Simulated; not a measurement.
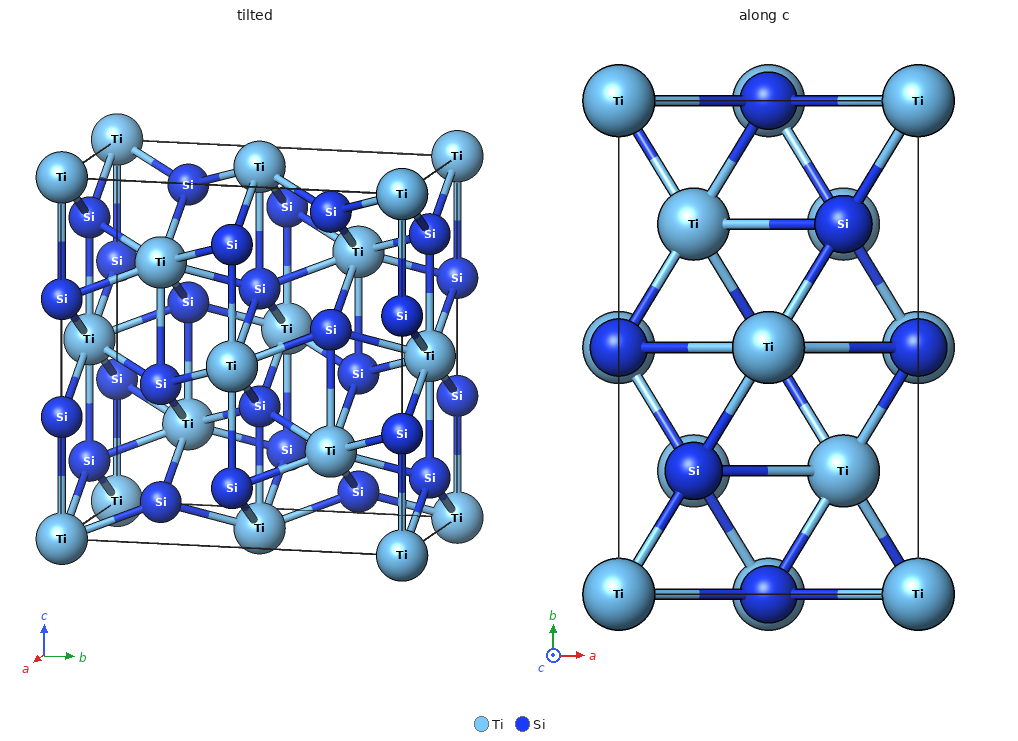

Structure drawing (ball-and-stick), viewed slightly off an axis and along the c axis. The edges of the conventional unit cell are marked.

Lattice: a = 5.19 Å, b = 8.56 Å, c = 8.93 Å, α = 90.00°, β = 90.00°, γ = 90.00°.

Bonding distances used: Si–Ti up to 3.30 Å (cut-off distances).

Q: Count the atoms and give the formula.

A: TiSi₂. The cell holds 8 Ti, 16 Si, counting shared atoms by their share.

Q: Give the crystal system and centring.

A: Face-centred orthorhombic.

Q: Describe the connectivity.

A: The bonds build a three-dimensional framework.

The initial geometry was a structure as deposited in the Crystallography Open Database. The cell was then strained or its atoms displaced on purpose. It went into a calculation with the program.

At this level of theory the cell isn't at rest (stretched, at -13 GPa), so its distances can differ from those at equilibrium, the more so the softer the solid.

Timing: the PBE single point behind this (6 atoms in its input) took 34 s (wall time) on 2 threads of Intel Xeon at 2.7 GHz, with a peak memory of 1 GiB. The host was shared, so the time is rough. The program was a development build.
